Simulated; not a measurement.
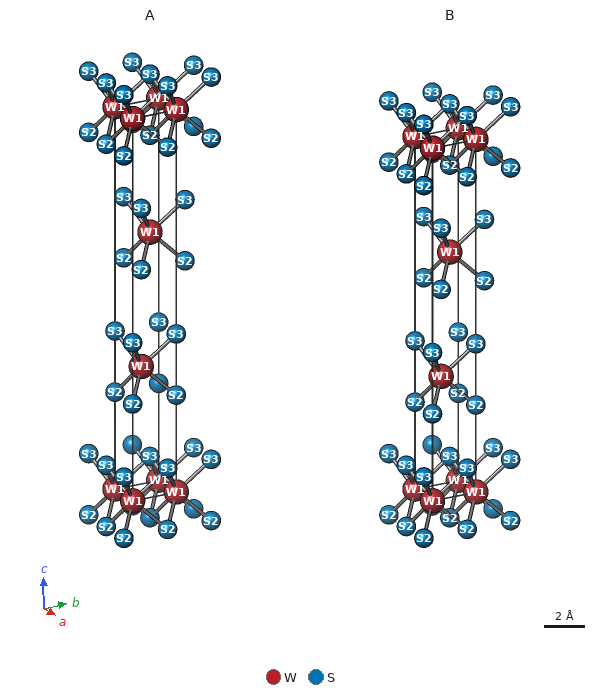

Two geometries of a crystal of WS$_{2}$ (set up in R3m): one is the relaxed structure, the other was perturbed away from it. A ball-and-stick model of the conventional cell (3 times the calculation's cell), seen slightly off an axis. Lengths and directions refer to the drawn axes.

These are results of DFT PBE+D3(BJ), scalar-relativistic, plane waves, PAW, not measurements. Set-up: plane-wave cutoff 420 eV; k-point mesh 12 × 12 × 12; occupations gaussian; smearing width 0.02 eV; no spin polarisation.

**Which one is perturbed?**

Structure A is the perturbed one. The volume is changed by +10.0 %. The cell's shape and the atoms are relaxed at that volume. Energy change: +16.5 meV per atom. The pressure goes from 0.0 to −2.4 GPa. The gap on the k-mesh goes from 0.91 to 1.28 eV. Cell: a = b 3.157 → 3.180 Å (+0.7 %), c 18.117 → 19.645 Å (+8.4 %). Volume +10.0 %. The largest moves relative to the cell, 0.13 Å, are those of S2 and S3. S3 goes along −c. W stays in place. Near-neighbour distances before and after: S–W 2.407 → 2.417 Å. The space group stays R3m (No. 160).

Wall-clock times with 3 atoms in the input: PBE+D3(BJ) cell relaxation, 29 s; PBE+D3(BJ) fixed-volume relaxation, 38 s. They ran on one thread of AMD EPYC 9R45 (Zen 5). The times give a sense of scale, and aren't a controlled comparison. The hosts were shared with other jobs. The program was a development build.
